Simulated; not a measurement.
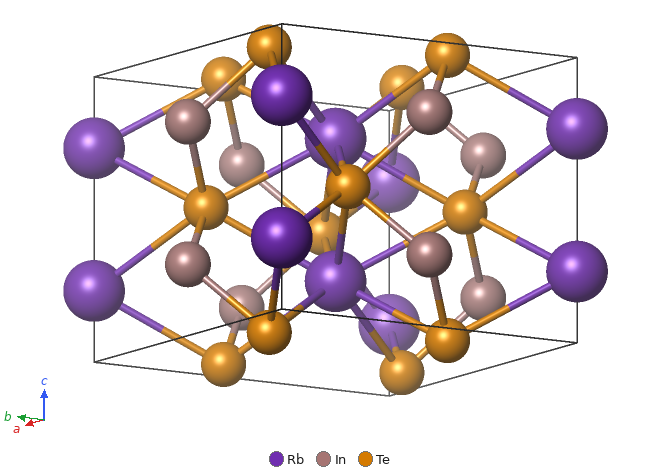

Crystal structure, ball-and-stick style, seen from a general direction. The frame is the conventional unit cell; atoms at its boundary are shown with their periodic copies.

The cell is given by a = 8.98 Å, b = 8.98 Å, c = 7.45 Å, α = 90.00°, β = 90.00°, γ = 90.00°.

The composition is RbInTe$_{2}$.

> Which of the Bravais lattices applies?

Body-centred tetragonal.

> Identify the space group.

I4/mcm (No. 140), with Rb on 4a, In on 4b and Te on 8h.

> How do the bonded atoms link up through the crystal?

With all bonds counted the structure is a three-dimensional framework. Leaving out the bonds to Rb, what remains is InTe2 chains along [001].

The initial geometry was a structure listed in the Materials Project. Earlier steps of the study may have refined or changed the cell and positions. The program was used for an electronic-structure calculation on it.

Cost: the PBE single point behind this (16 atoms in its input) needed 16 s on 4 threads (processor not recorded). The command was `dft run input.yaml --threads 4 --pin off --max-ram 5120MiB --backend cpu --events-out ev --progress --plain --runs-dir out`. The program was a development build.
